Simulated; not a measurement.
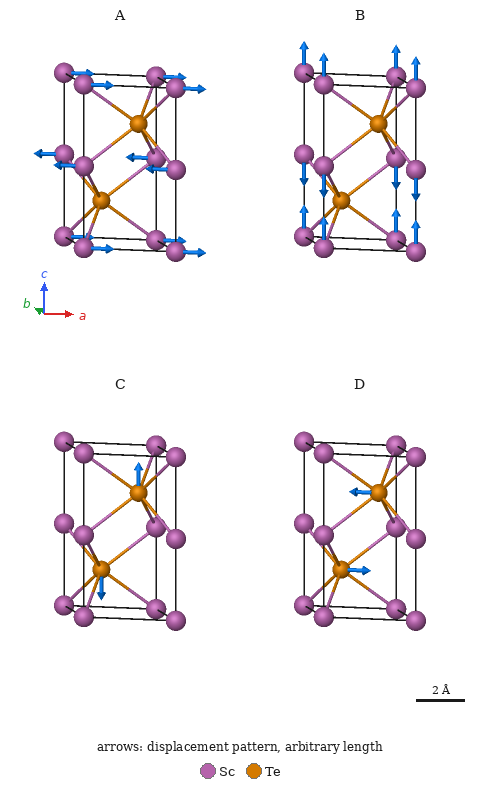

Four optical modes of a crystal of ScTe at the zone centre, in no order (one member of each degenerate set). The blue arrows are the displacements of the atoms (eigenvector over the root of the mass), of arbitrary overall length and sign. Style: ball-and-stick. Shown: the cell of the calculation, slightly off an axis.

Computed with DFT PBE, scalar-relativistic, plane waves, PAW. (plane-wave cutoff 420 eV; k-point mesh 12 × 12 × 8; occupations fermi dirac; smearing width 0.15 eV; no spin polarisation)

The frequencies depend somewhat on the k-mesh and the smearing.

### Order them from the lowest to the highest frequency (imaginary ones first).

D (113 cm⁻¹), C (134 cm⁻¹), A (182 cm⁻¹), B (214 cm⁻¹). D, E₂g: The Sc atoms stay at rest; all motion is along a; atoms of one kind move against one another, with no net shift of their sublattice. C, B₁g: The Sc atoms stay at rest; all motion is along c; atoms of one kind move against one another, with no net shift of their sublattice. A, E₂u: The Te atoms stay at rest; all motion is along a; atoms of one kind move against one another, with no net shift of their sublattice. B, B₂u: The Te atoms stay at rest; all motion is along c; atoms of one kind move against one another, with no net shift of their sublattice. The crystal is metallic in this run.

Run time: the PBE phonon run behind this took 15 min of wall time on one thread of AMD EPYC 9R45 (Zen 5), with a peak memory of 2.3 GiB. Command: `dft run input.yaml --threads 1 --pin off --max-ram 2560MiB --backend cpu --events-out ev --progress --plain --runs-dir out`. The host was shared with other jobs. The program was a development build.
